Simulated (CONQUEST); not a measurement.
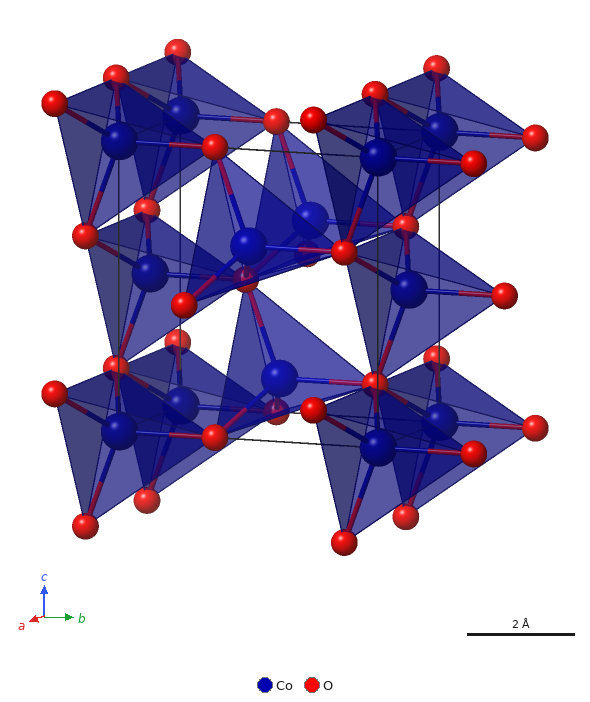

Figure 1. The structure (polyhedral view of the cell of the calculation, seen slightly off an axis; polyhedra are completed across the faces of the cell).

## Run report: CoO, single-point calculation (part 1 of 2)

CoO (8 atoms in the cell), computed with Kohn-Sham DFT of a periodic cell, PBEsol, PseudoDojo NC PBEsol, spin-polarised (CONQUEST 1.3).

The structure derives from a Materials Project entry.

### Input
```
IO.Title CoO
IO.Coordinates coords.dat
IO.FractionalAtomicCoords T
IO.Iprint 2
IO.Iprint_init 1
General.NumberOfSpecies 2
General.PseudopotentialType hamann
AtomMove.TypeOfRun static
AtomMove.FullStress T
Grid.GridCutoff 150
DM.SolutionMethod diagon
Diag.MPMesh T
Diag.GammaCentred T
Diag.MPMeshX 8
Diag.MPMeshY 5
Diag.MPMeshZ 5
Diag.kT 0.00183747
minE.SCTolerance 1e-6
SC.MaxIters 100
IO.AtomChargeOutput T
Spin.SpinPolarised T
Spin.FixSpin F
SC.LinearMixingFactor 0.3
SC.MaxPulay 8
IO.DumpChargeDensity T
IO.DumpESPot T
%block ChemicalSpeciesLabel
1 58.930 Co
2 16.000 O
%endblock
%block Co
Atom.SpinNeUp 9.5000
Atom.SpinNeDn 7.5000
%endblock
%block O
Atom.SpinNeUp 3.0000
Atom.SpinNeDn 3.0000
%endblock
```

Run on 1 thread of Intel Xeon (Sapphire Rapids), 32 GiB of memory available, shared host.

Command:
```bash
OMP_NUM_THREADS=1 Conquest
```

### Log
```
Simulation cell dimensions:     6.0427 a0 x     9.8808 a0 x    10.4662 a0

      Atomic coordinates (a0)
         Atom         X         Y         Z  Species
            1    0.0000    4.9736    6.9775        1
            2    3.0213    4.9736    1.7444        1
            3    0.0000    0.0343    0.0000        1
            4    3.0213    0.0343    5.2331        1
            5    0.0000    8.6117    6.9775        2
            6    3.0213    8.6117    1.7444        2
            7    0.0000    3.6718    0.0000        2
            8    3.0213    3.6718    5.2331        2

         Monkhorst-Pack mesh:   8 x   5 x   5 gamma-centred
        This calculation includes non-local pseudopotentials,
         with a maximum core radius of      6.70341577

    Job title: CoO
    Job to be run: static calculation

    Ground state search:
      Support functions represented with PAO basis
      1:1 PAO to SF mapping
      Spin-polarised electrons; population difference free
      Solving for the K matrix using diagonalisation
      Using Fermi-Dirac smearing

    Integration grid size:     36 x   60 x   60

    Integration grid spacing:  0.168 a0 x 0.165 a0 x 0.174 a0

    Number of species:  2
    --------------------------------------------------------
    |   #  mass (au)  Charge (e)  SF Rad (a0)  NSF  Label  |
    --------------------------------------------------------
    |   1     58.930      17.000        6.977   19  Co     |
    |   2     16.000       6.000        5.059   13  O      |
    --------------------------------------------------------
          SCF tolerance:                 0.00000100
          SCF iterations:               100

    LibXC version:  6. 2. 2
    Using the GGA functional Perdew, Burke & Ernzerhof SOL
    Using the GGA functional Perdew, Burke & Ernzerhof SOL

           radial cut-off to be used is taken to be max PAO cut-off radius for this species:    6.703416

           greatest ang. mom. for making density from PAOs:  2

           radial cut-off to be used is taken to be max PAO cut-off radius for this species:    4.856058

           greatest ang. mom. for making density from PAOs:  2
    Minimum blocs/proc is     2025. Maximum blocs/proc is     2025
    set_atom_dens: In set_atomic_density, electrons (spin=1):      50.000000000000
    set_atom_dens: In set_atomic_density, electrons (spin=2):      42.000000000000
 matrix_size & matrix_size_padH =          128         128

    Screened ion int: energy:    -538.042684608758 Ha

    new_SC_potl: Starting.  Tolerance:  0.10000E-05

    PulayMixSC: Starting Pulay mixing, A_up =  0.300 A_dn =  0.300
    PulayMixSC: Spin populations are to be relaxed.
          Harris-Foulkes Energy            :      -677.062064102497288 Ha
          GroundState Energy (E-(1/2)TS)   :      -677.064314109696852 Ha
          Free Energy (E-TS)               :      -677.066564116896302 Ha
          DFT Total Energy                 :      -676.904485003598552 Ha
          Total number of electrons        :        92.000000000001450
          Number of electrons spin up      :        50.000000000000711
          Number of electrons spin down    :        42.000000000000746
          Spin polarisation (NeUP - NeDN)  :         7.999999999999964
    PulayMixSC: Pulay iteration     1 residual:              0.49524E-02
          Harris-Foulkes Energy            :      -677.020976978357794 Ha
          GroundState Energy (E-(1/2)TS)   :      -677.022800984928722 Ha
          Free Energy (E-TS)               :      -677.024624991499650 Ha
          DFT Total Energy                 :      -676.989950982474511 Ha
          Total number of electrons        :        92.000007804186453
          Number of electrons spin up      :        50.275424708415976
          Number of electrons spin down    :        41.724583095770484
          Spin polarisation (NeUP - NeDN)  :         8.550841612645492
    PulayMixSC: Pulay iteration     2 residual:              0.33821E-02
          Harris-Foulkes Energy            :      -677.019067470762820 Ha
          GroundState Energy (E-(1/2)TS)   :      -677.021240674702199 Ha
          Free Energy (E-TS)               :      -677.023413878641691 Ha
          DFT Total Energy                 :      -677.006163973992443 Ha
          Total number of electrons        :        92.000013913149516
          Number of electrons spin up      :        50.307109060106910
          Number of electrons spin down    :        41.692904853042606
          Spin polarisation (NeUP - NeDN)  :         8.614204207064304
    PulayMixSC: Pulay iteration     3 residual:              0.24762E-02
          Harris-Foulkes Energy            :      -677.023964321578887 Ha
          GroundState Energy (E-(1/2)TS)   :      -677.025979084299706 Ha
          Free Energy (E-TS)               :      -677.027993847020639 Ha
          DFT Total Energy                 :      -676.999033018384353 Ha
          Total number of electrons        :        92.000023531515524
          Number of electrons spin up      :        50.637853505214181
          Number of electrons spin down    :        41.362170026301342
          Spin polarisation (NeUP - NeDN)  :         9.275683478912839
    PulayMixSC: Pulay iteration     4 residual:              0.15978E-02
          Harris-Foulkes Energy            :      -677.055983961269476 Ha
          GroundState Energy (E-(1/2)TS)   :      -677.057843162188874 Ha
          Free Energy (E-TS)               :      -677.059702363108158 Ha
          DFT Total Energy                 :      -676.081868046636146 Ha
          Total number of electrons        :        92.000025272471888
          Number of electrons spin up      :        50.757057925724489
          Number of electrons spin down    :        41.242967346747399
          Spin polarisation (NeUP - NeDN)  :         9.514090578977090
    PulayMixSC: Pulay iteration     5 residual:              0.53331E-02
          Harris-Foulkes Energy            :      -677.026940245823766 Ha
          GroundState Energy (E-(1/2)TS)   :      -677.028864464338540 Ha
          Free Energy (E-TS)               :      -677.030788682853427 Ha
          DFT Total Energy                 :      -677.022296878405086 Ha
          Total number of electrons        :        92.000028342085002
          Number of electrons spin up      :        50.996929018557267
          Number of electrons spin down    :        41.003099323527735
          Spin polarisation (NeUP - NeDN)  :         9.993829695029532
    PulayMixSC: Pulay iteration     6 residual:              0.12126E-02
          Harris-Foulkes Energy            :      -677.029165090516699 Ha
          GroundState Energy (E-(1/2)TS)   :      -677.031011211808277 Ha
          Free Energy (E-TS)               :      -677.032857333099741 Ha
          DFT Total Energy                 :      -677.019846728232551 Ha
          Total number of electrons        :        92.000029840895976
          Number of electrons spin up      :        51.275246632151806
          Number of electrons spin down    :        40.724783208744171
          Spin polarisation (NeUP - NeDN)  :        10.550463423407635
    PulayMixSC: Pulay iteration     7 residual:              0.10711E-02
          Harris-Foulkes Energy            :      -677.031207311562639 Ha
          GroundState Energy (E-(1/2)TS)   :      -677.032916747843956 Ha
          Free Energy (E-TS)               :      -677.034626184125273 Ha
          DFT Total Energy                 :      -676.992430671148782 Ha
          Total number of electrons        :        92.000029439614977
          Number of electrons spin up      :        51.776118102570194
          Number of electrons spin down    :        40.223911337044782
          Spin polarisation (NeUP - NeDN)  :        11.552206765525412
    PulayMixSC: Pulay iteration     8 residual:              0.11058E-02
          Harris-Foulkes Energy            :      -677.030342304952001 Ha
          GroundState Energy (E-(1/2)TS)   :      -677.032022748718646 Ha
          Free Energy (E-TS)               :      -677.033703192485177 Ha
          DFT Total Energy                 :      -677.025246391525570 Ha
          Total number of electrons        :        92.000028943004878
          Number of electrons spin up      :        51.830428789782779
          Number of electrons spin down    :        40.169600153222092
          Spin polarisation (NeUP - NeDN)  :        11.660828636560687
    PulayMixSC: Pulay iteration     9 residual:              0.38549E-03
          Harris-Foulkes Energy            :      -677.030213929654678 Ha
          GroundState Energy (E-(1/2)TS)   :      -677.031886581890717 Ha
          Free Energy (E-TS)               :      -677.033559234126642 Ha
          DFT Total Energy                 :      -677.030133268132317 Ha
          Total number of electrons        :        92.000029086396353
          Number of electrons spin up      :        51.838044617406226
          Number of electrons spin down    :        40.161984468990127
          Spin polarisation (NeUP - NeDN)  :        11.676060148416099
    PulayMixSC: Pulay iteration    10 residual:              0.12715E-03
          Harris-Foulkes Energy            :      -677.030230966621730 Ha
          GroundState Energy (E-(1/2)TS)   :      -677.031898450233257 Ha
          Free Energy (E-TS)               :      -677.033565933844784 Ha
          DFT Total Energy                 :      -677.030147197576753 Ha
          Total number of electrons        :        92.000028736848066
          Number of electrons spin up      :        51.839956740824846
          Number of electrons spin down    :        40.160071996023220
          Spin polarisation (NeUP - NeDN)  :        11.679884744801626
    PulayMixSC: Pulay iteration    11 residual:              0.10359E-03
          Harris-Foulkes Energy            :      -677.030277571791999 Ha
          GroundState Energy (E-(1/2)TS)   :      -677.031933443557023 Ha
          Free Energy (E-TS)               :      -677.033589315322047 Ha
          DFT Total Energy                 :      -677.029665973032706 Ha
          Total number of electrons        :        92.000028276886752
          Number of electrons spin up      :        51.842705318674057
          Number of electrons spin down    :        40.157322958212703
          Spin polarisation (NeUP - NeDN)  :        11.685382360461354
    PulayMixSC: Pulay iteration    12 residual:              0.14915E-03
          Harris-Foulkes Energy            :      -677.030271568967237 Ha
          GroundState Energy (E-(1/2)TS)   :      -677.031924115387596 Ha
          Free Energy (E-TS)               :      -677.033576661807842 Ha
          DFT Total Energy                 :      -677.030184690738224 Ha
          Total number of electrons        :        92.000028087594856
          Number of electrons spin up      :        51.841118179859791
          Number of electrons spin down    :        40.158909907735065
          Spin polarisation (NeUP - NeDN)  :        11.682208272124726
    PulayMixSC: Pulay iteration    13 residual:              0.69166E-04
          Harris-Foulkes Energy            :      -677.030301804349278 Ha
          GroundState Energy (E-(1/2)TS)   :      -677.031949630329450 Ha
          Free Energy (E-TS)               :      -677.033597456309622 Ha
          DFT Total Energy                 :      -677.029560864582891 Ha
          Total number of electrons        :        92.000027812324845
          Number of electrons spin up      :        51.844747847413103
          Number of electrons spin down    :        40.155279964911749
          Spin polarisation (NeUP - NeDN)  :        11.689467882501354
    PulayMixSC: Pulay iteration    14 residual:              0.16552E-03
    PulayMixSC: Pulay iteration is reset !!  at  14 th iteration
          Harris-Foulkes Energy            :      -677.030294567776195 Ha
          GroundState Energy (E-(1/2)TS)   :      -677.031941968786327 Ha
          Free Energy (E-TS)               :      -677.033589369796573 Ha
          DFT Total Energy                 :      -677.029868462539071 Ha
          Total number of electrons        :        92.000027706796587
          Number of electrons spin up      :        51.843512644666362
          Number of electrons spin down    :        40.156515062130225
          Spin polarisation (NeUP - NeDN)  :        11.686997582536137
    PulayMixSC: Pulay iteration    15 residual:              0.12588E-03
          Harris-Foulkes Energy            :      -677.031177584319494 Ha
```
